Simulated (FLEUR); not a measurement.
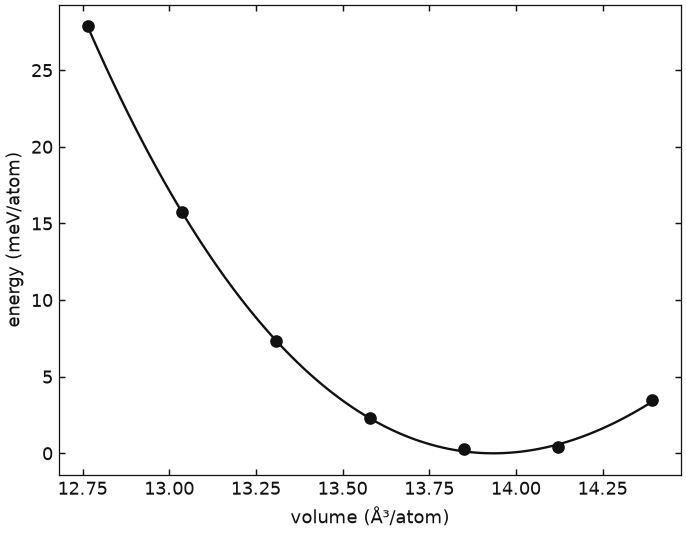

Plotted: energy against volume for CaF₂, space group Fm-3m (No. 225).

Starting cell:
```xyz
3
Lattice="0.0000 2.7310 2.7310 2.7310 0.0000 2.7310 2.7310 2.7310 0.0000" Properties=species:S:1:pos:R:3 pbc="T T T"
Ca    0.0000    0.0000    0.0000
F     4.0965    4.0965    4.0965
F     1.3655    1.3655    1.3655
```

How it was computed, with FLEUR MaX-R8.1 (later development tree): all-electron LAPW DFT, no spin polarisation; energies at scaled volumes of the given cell, shape and fractions fixed, counted from the fit's minimum, third-order Birch-Murnaghan fit. Level: PBE.

```
         setting                          value
          k mesh                          8×8×8
     occupations                    Fermi–Dirac
  smearing width                        0.05 eV
      potentials                   all electron
program settings  basis FLAPW, kmax 4.32 1/bohr
```

This calculation gives: equilibrium volume 13.94 Å³/atom and bulk modulus 76.4 GPa.

Now Ca is replaced by Ba on all its sites, which gives BaF₂ in the same structure. The second calculation uses k mesh 8×8×8. What happens?

The equilibrium volume rises from 13.94 to 20.31 Å³/atom (+46 %) and the bulk modulus falls from 76.4 to 54.1 GPa (−29 %).

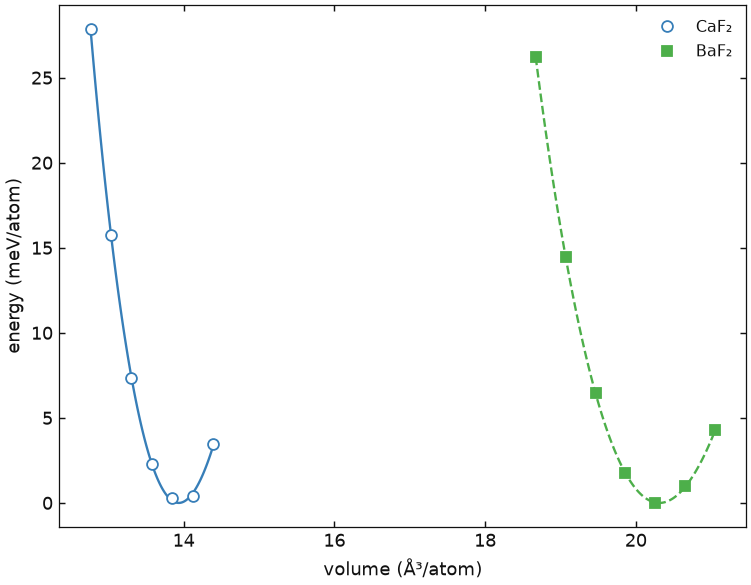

The two results together.

V0 and the bulk modulus come from third-order Birch–Murnaghan fits.
